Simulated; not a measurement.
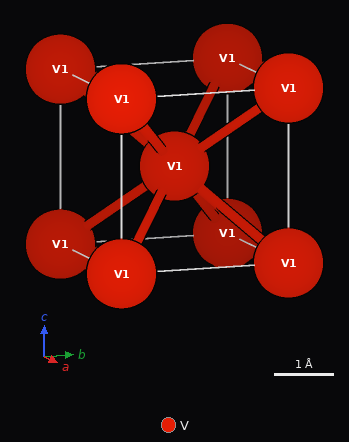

**Figure 1.** The input geometry of run 1 (ball-and-stick view of the cell 2 times as large as that of the calculation, set on its symmetry axes, seen slightly off an axis; atoms are numbered from 1 in the order of the input). Near neighbours in the crystal (not all of them lie inside the picture): V has 8 V at 2.64 Å.

# V: a changed input and its effect

System: V (1 atom in the cell).
Method of run 1: Kohn-Sham DFT of a periodic cell, r2SCAN, built-in PAW, spin-polarised.

The structure derives from an entry of the Crystallography Open Database. Text and figures count atoms from 1; the logs count them from 0 in places.

**Input file, run 1**
```yaml
crystal:
  lattice:
    - [-1.5243791002, 1.5243791002, 1.5243791002]
    - [1.5243791002, -1.5243791002, 1.5243791002]
    - [1.5243791002, 1.5243791002, -1.5243791002]
  atoms:
    - { symbol: V, position: [0.0, 0.0, 0.0], spin: 2.0 }
hamiltonian:
  xc: r2scan
  pseudopotentials: { kind: paw }
magnetization:
  spin_polarized: true
kpoints:
  mp_grid: { grid: [12, 12, 12] }
scf:
  occupations: { method: fermi_dirac, width: 0.05 }
output:
  forces: true
  stress: true
  eigenvalues: true
```

Launched with:
```bash
dft run input.yaml --threads 2 --pin off --max-ram 5632MiB --backend cpu --events-out ev --progress --plain --runs-dir out
```

Hardware: 2 threads of Arm Neoverse N1, 112 GiB of memory available, shared host.

**Output, shortened to warnings, some set-up lines, iterations and results (run 1)**
```
Basis set: ecut = 500 eV, 369 PW (Γ), exchange–correlation on 80×80×80 points (64 copies of the dense FFT grid, shifted against one another)
Symmetry: 48 space group operations
k-points: 72 of 1728
Initial density: superposition of atomic densities (chi_scale 0.1, normalization cell)
[...]
SCF iter   1: F=—  HF=-2916.990553 eV  |F-HF|=—  |Δ(HF+E_count)|=         —  Δρ=1.15e-1 (↑1.15e-1 ↓3.31e-2)  dr2=1.50e0  dr2_τ=2.33e-2  dr2_m=5.65e-1  M=1.163 μB ∫|m|=1.163 …
SCF iter   2: F=—  HF=-2916.490067 eV  |F-HF|=—  |Δ(HF+E_count)|=   5.00e-1  Δρ=3.25e-2 (↑3.25e-2 ↓1.50e-2)  dr2=1.17e-1  dr2_τ=3.15e-3  dr2_m=5.31e-2  M=1.117 μB ∫|m|=1.122 …
SCF iter   3: F=—  HF=-2917.191939 eV  |F-HF|=—  |Δ(HF+E_count)|=         —  Δρ=6.56e-2 (↑6.56e-2 ↓5.19e-2)  dr2=6.48e-2  dr2_τ=1.61e-2  dr2_m=4.38e-1  M=0.357 μB ∫|m|=0.395 …
SCF iter   4: F=—  HF=-2917.091489 eV  |F-HF|=—  |Δ(HF+E_count)|=   1.00e-1  Δρ=4.39e-2 (↑4.39e-2 ↓1.89e-2)  dr2=4.57e-1  dr2_τ=4.18e-3  dr2_m=2.91e-2  M=0.559 μB ∫|m|=0.564 …
SCF iter   5: F=—  HF=-2917.021145 eV  |F-HF|=—  |Δ(HF+E_count)|=   7.03e-2  Δρ=1.33e-2 (↑1.33e-2 ↓5.63e-3)  dr2=3.91e-2  dr2_τ=8.95e-4  dr2_m=4.71e-3  M=0.555 μB ∫|m|=0.559 …
[... 7 lines ...]
SCF iter  13: F=—  HF=-2917.042537 eV  |F-HF|=—  |Δ(HF+E_count)|=   3.86e-8  Δρ=2.30e-6 (↑2.30e-6 ↓2.28e-6)  dr2=1.98e-10  dr2_τ=4.42e-11  dr2_m=5.16e-10  M=0.563 μB …
SCF iter  14: F=—  HF=-2917.042537 eV  |F-HF|=—  |Δ(HF+E_count)|=   3.57e-8  Δρ=1.17e-5 (↑1.17e-5 ↓9.06e-6)  dr2=1.52e-9  dr2_τ=5.91e-10  dr2_m=1.39e-8  M=0.563 μB ∫|m|=0.566 …
SCF iter  15: F=—  HF=-2917.042537 eV  |F-HF|=—  |Δ(HF+E_count)|=   4.76e-8  Δρ=5.81e-6 (↑5.81e-6 ↓4.61e-6)  dr2=3.20e-10  dr2_τ=1.48e-10  dr2_m=3.49e-9  M=0.563 μB …
SCF iter  16: F=-2917.042537 eV  HF=-2917.042537 eV  |F-HF|=1.41e-10  |Δ(HF+E_count)|=   1.74e-8  Δρ=8.49e-7 (↑3.52e-7 ↓8.49e-7)  dr2=7.51e-11  dr2_τ=2.03e-12  dr2_m=3.72e-11 …
SCF 1 converged in 16 iterations: F = -2917.042537 eV  dr2 = 7.51e-11
this state was not tested for a lower state beside it, because the mixer in use, unlike msr1, does not test its closes by its own steps (another_mixer; see scf.mixing.algorithm and scf.lower_state_search)
SCF converged after 16 iterations
Magnetization: 0.5631 μB (6.7816 up, 6.2184 down)
Absolute magnetization: 0.5648 μB (∫|ρ↑−ρ↓|, with the PAW one-centre terms)
Spin contamination: 0.0059 ħ² per cell (⟨S²⟩ above its minimum at these occupations)
Per-site moments (μB) at R_I (Å): [(0.462425450597658, 1.0891245962612932)]
Free energy (F): -2917.042537 eV
Harris-Foulkes:  -2917.042537 eV  (|F-HF|=1.41e-10)
Internal energy: -2917.030732 eV  (E = F + TS)
E sigma→0 (E₀):  -2917.036634 eV
Entropy (-TS):   -0.011805 eV (-11.805 meV/atom)
Fermi energy:    15.566417 eV
--- Per-component energies (eV) ---
  E_band       = -172.493557
  E_kinetic    = 334.905717
  E_local      = -926.275262  (includes V_loc(G=0)·N_el)
  E_nonlocal   = -45.952273
  E_hartree    = 420.117889
  E_xc         = -126.244221
  E_vxc        = -183.756862  (∫ρ·V_xc dr)
  E_paw        = -1120.886195  (= ΣΔE_a)
  E_vpaw       = -203.957663  (= ΣTr[D̂ρ^β])
  E_aug_tail   = 0.000171  (compensation charges beyond the density's cutoff)
  E_vtau       = 12.306493  (kinetic-family band-sum trace: ∫τ·v_τ [+ j·A + Jᵃ·Aᵃ] dr)
  E_ewald      = -1452.430777
  E_core_change = -0.265781  (= ΣΔE_core)
  E_smearing   = -0.011805  (= −TS)
  E_closure    = 0.000000  (closes the sum)
  Σ components = -2917.042537   (vs F -2917.042537, Δ=0.00e0)
--- Forces (eV/Å), atoms counted from 1 ---
  atom   1  V     -0.00000000    -0.00000000     0.00000000
  max |Σ_I F_I| component: 1.17e-31 eV/Å
--- Stress (GPa, compression-positive) ---
       -9.766598       0.000000       0.000000
       -0.000000      -9.766598       0.000000
        0.000000      -0.000000      -9.766598
  P = ⅓ Tr σ = -9.7666 GPa (-97.666 kbar)
```

For run 2 the input was changed thus:
```diff
-    - [-1.5243791002, 1.5243791002, 1.5243791002]
-    - [1.5243791002, -1.5243791002, 1.5243791002]
-    - [1.5243791002, 1.5243791002, -1.5243791002]
+    - [-1.51435, 1.51435, 1.51435]
+    - [1.51435, -1.51435, 1.51435]
+    - [1.51435, 1.51435, -1.51435]
```

How does run 2 compare with run 1?

With the same functional and potentials, run 2 lies 14.4 meV per atom lower. The pressure goes from −9.77 to −6.74 GPa. The volume per atom goes from 14.17 to 13.89 Å³. The cell is scaled evenly with the atoms at fixed fractional positions, so −ΔP/Δ ln V estimates the bulk modulus midway between the two volumes: about 150 GPa. The SCF takes 17 iterations against 16.

**Output, shortened to warnings, some set-up lines, iterations and results (run 2)**
```
Basis set: ecut = 500 eV, 369 PW (Γ), exchange–correlation on 80×80×80 points (64 copies of the dense FFT grid, shifted against one another)
Symmetry: 48 space group operations
k-points: 72 of 1728
Initial density: superposition of atomic densities (chi_scale 0.1, normalization cell)
[...]
SCF iter   1: F=—  HF=-2916.976926 eV  |F-HF|=—  |Δ(HF+E_count)|=         —  Δρ=1.18e-1 (↑1.18e-1 ↓3.43e-2)  dr2=1.52e0  dr2_τ=2.41e-2  dr2_m=5.87e-1  M=1.149 μB ∫|m|=1.149 …
SCF iter   2: F=—  HF=-2916.471919 eV  |F-HF|=—  |Δ(HF+E_count)|=   5.05e-1  Δρ=3.39e-2 (↑3.39e-2 ↓1.58e-2)  dr2=1.19e-1  dr2_τ=3.30e-3  dr2_m=5.85e-2  M=1.105 μB ∫|m|=1.109 …
SCF iter   3: F=—  HF=-2917.205018 eV  |F-HF|=—  |Δ(HF+E_count)|=         —  Δρ=6.84e-2 (↑6.84e-2 ↓5.45e-2)  dr2=6.60e-2  dr2_τ=1.75e-2  dr2_m=4.71e-1  M=0.311 μB ∫|m|=0.348 …
SCF iter   4: F=—  HF=-2917.106953 eV  |F-HF|=—  |Δ(HF+E_count)|=   9.81e-2  Δρ=4.51e-2 (↑4.51e-2 ↓1.93e-2)  dr2=4.66e-1  dr2_τ=4.28e-3  dr2_m=3.06e-2  M=0.518 μB ∫|m|=0.522 …
SCF iter   5: F=—  HF=-2917.034188 eV  |F-HF|=—  |Δ(HF+E_count)|=   7.28e-2  Δρ=1.48e-2 (↑1.48e-2 ↓5.78e-3)  dr2=4.05e-2  dr2_τ=9.40e-4  dr2_m=6.77e-3  M=0.510 μB ∫|m|=0.513 …
[... 8 lines ...]
SCF iter  14: F=—  HF=-2917.056897 eV  |F-HF|=—  |Δ(HF+E_count)|=   6.60e-8  Δρ=1.61e-5 (↑1.61e-5 ↓1.24e-5)  dr2=2.93e-9  dr2_τ=1.08e-9  dr2_m=2.56e-8  M=0.541 μB ∫|m|=0.543 …
SCF iter  15: F=—  HF=-2917.056897 eV  |F-HF|=—  |Δ(HF+E_count)|=   8.87e-8  Δρ=6.80e-6 (↑6.80e-6 ↓5.42e-6)  dr2=4.75e-10  dr2_τ=2.00e-10  dr2_m=4.69e-9  M=0.541 μB …
SCF iter  16: F=—  HF=-2917.056897 eV  |F-HF|=—  |Δ(HF+E_count)|=   1.46e-8  Δρ=3.70e-6 (↑3.45e-6 ↓3.70e-6)  dr2=1.72e-11  dr2_τ=6.94e-11  dr2_m=1.62e-9  M=0.541 μB …
SCF iter  17: F=-2917.056897 eV  HF=-2917.056897 eV  |F-HF|=1.39e-9  |Δ(HF+E_count)|=   6.09e-9  Δρ=1.82e-6 (↑1.82e-6 ↓1.62e-6)  dr2=7.61e-12  dr2_τ=1.60e-11  dr2_m=3.76e-10  …
SCF 1 converged in 17 iterations: F = -2917.056897 eV  dr2 = 7.61e-12
this state was not tested for a lower state beside it, because the mixer in use, unlike msr1, does not test its closes by its own steps (another_mixer; see scf.mixing.algorithm and scf.lower_state_search)
SCF converged after 17 iterations
Magnetization: 0.5410 μB (6.7705 up, 6.2295 down)
Absolute magnetization: 0.5422 μB (∫|ρ↑−ρ↓|, with the PAW one-centre terms)
Spin contamination: 0.0050 ħ² per cell (⟨S²⟩ above its minimum at these occupations)
Per-site moments (μB) at R_I (Å): [(0.44092973212280445, 1.081959095432296)]
Free energy (F): -2917.056897 eV
Harris-Foulkes:  -2917.056897 eV  (|F-HF|=1.39e-9)
Internal energy: -2917.044819 eV  (E = F + TS)
E sigma→0 (E₀):  -2917.050858 eV
Entropy (-TS):   -0.012077 eV (-12.077 meV/atom)
Fermi energy:    15.929138 eV
--- Per-component energies (eV) ---
  E_band       = -167.591772
  E_kinetic    = 335.465921
  E_local      = -912.458355  (includes V_loc(G=0)·N_el)
  E_nonlocal   = -45.884966
  E_hartree    = 415.574266
  E_xc         = -126.428246
  E_vxc        = -184.035712  (∫ρ·V_xc dr)
  E_paw        = -1120.998042  (= ΣΔE_a)
  E_vpaw       = -204.151035  (= ΣTr[D̂ρ^β])
  E_aug_tail   = 0.000187  (compensation charges beyond the density's cutoff)
  E_vtau       = 12.323752  (kinetic-family band-sum trace: ∫τ·v_τ [+ j·A + Jᵃ·Aᵃ] dr)
  E_ewald      = -1462.049804
  E_core_change = -0.265781  (= ΣΔE_core)
  E_smearing   = -0.012077  (= −TS)
  E_closure    = -0.000000  (closes the sum)
  Σ components = -2917.056897   (vs F -2917.056897, Δ=0.00e0)
--- Forces (eV/Å), atoms counted from 1 ---
  atom   1  V     -0.00000000     0.00000000     0.00000000
  max |Σ_I F_I| component: 1.36e-31 eV/Å
--- Stress (GPa, compression-positive) ---
       -6.742066      -0.000000       0.000000
       -0.000000      -6.742066      -0.000000
       -0.000000      -0.000000      -6.742066
  P = ⅓ Tr σ = -6.7421 GPa (-67.421 kbar)
```

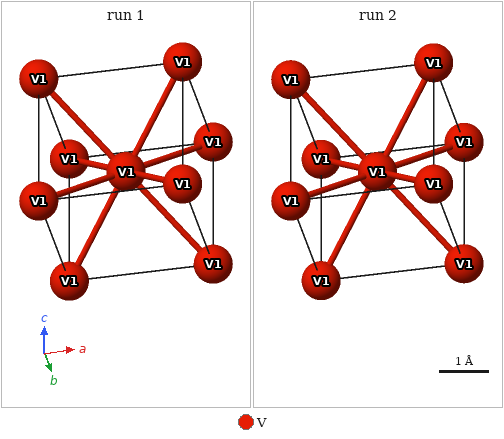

**Figure 2.** The two input geometries at one scale (ball-and-stick view of the cell 2 times as large as that of the calculation, set on its symmetry axes, seen at an oblique angle). No atom moves by more than 0.005 Å relative to the cell. The volume changes by −2.0 %, with a = b = c 3.049 → 3.029 Å (−0.7 %). Among the contacts that change: V1–V1 2.640 → 2.623 Å.

**The two runs side by side**

```csv
quantity,run 1,run 2
outcome,converged,converged
free energy per atom (eV),−2917.0425,−2917.0569
"energy per atom, smearing taken to zero (eV)",−2917.0366,−2917.0509
gap on the mesh (eV),0.00,0.00
net moment of the cell (μB),0.56,0.54
absolute moment of the cell (μB),0.56,0.54
pressure (GPa),−9.77,−6.74
volume per atom (Å³),14.17,13.89
largest force (eV/Å),0.000,0.000
SCF iterations,16,17
irreducible k-points,72,72
plane waves at Γ,369,369
wall time (shared host),5.7 s,5.8 s
```

For both runs: Warnings: no lower state was ruled out. Points of doubt noted for this run: state may lie high. For run 1: The cell is under a tension of 9.8 GPa at this level, so it is not at its volume of zero pressure. For run 2: The cell is under a tension of 6.7 GPa at this level, so it is not at its volume of zero pressure.
